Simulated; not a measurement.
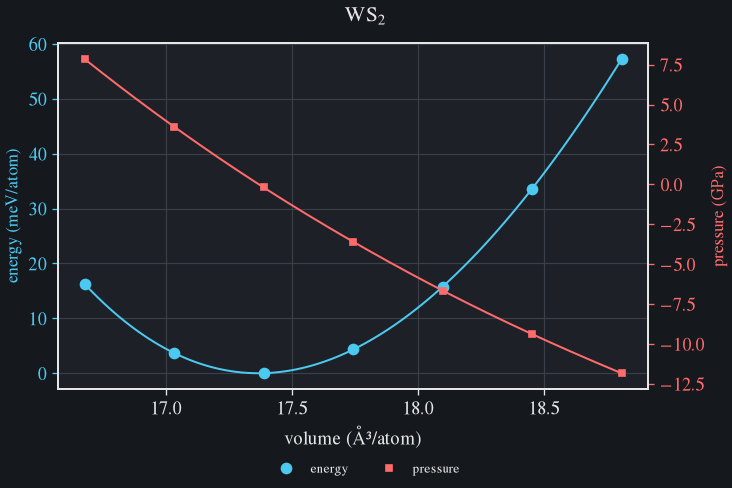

The plot gives the computed energy and pressure against volume for WS₂, space group R3m (No. 160).

Structure:
```cif
data_structure
_symmetry_space_group_name_H-M 'P 1'
_symmetry_Int_Tables_number 1
_cell_length_a 6.4274
_cell_length_b 6.4274
_cell_length_c 6.4274
_cell_angle_alpha 28.443
_cell_angle_beta 28.443
_cell_angle_gamma 28.443
_cell_volume 53.23
loop_
_atom_site_label
_atom_site_type_symbol
_atom_site_fract_x
_atom_site_fract_y
_atom_site_fract_z
_atom_site_occupancy
W1 W 0.00000 0.00000 0.00000 1
S1 S 0.58100 0.58100 0.58100 1
S2 S 0.75030 0.75030 0.75030 1
```

Calculation: all-electron LAPW DFT, no spin polarisation; energies at scaled volumes of the given cell, shape and fractions fixed, counted from the fit's minimum, third-order Birch-Murnaghan fit. Level: LDA.

| setting | value |
| --- | --- |
| k mesh | 10×10×10 |
| occupations | Fermi–Dirac |
| smearing width | 0.05 eV |
| potentials | all electron LAPW, scalar relativistic |
| program settings | basis error eV/atom 0.002 |

> How stiff is the solid, and where is its volume at rest?

A third-order Birch–Murnaghan fit gives V0 = 17.37 Å³/atom, B0 = 177 GPa and B′ = 4.4.

> How does the pressure vary with volume?

It falls from 7.84 GPa at volume 16.68 Å³/atom to −11.84 GPa at 18.81 Å³/atom, and changes sign near 17.37 Å³/atom.

Limits of the calculation: the atomic fractions, and in a volume scan the shape, are frozen while scaling, which makes layered, chain and framework solids too stiff.

Run time: a run of the LDA equation of state behind this (3 atoms in its input) took 7.3 min on 2 threads of AMD EPYC 7R43 (Zen 3). The host was shared, and the program was a development build.
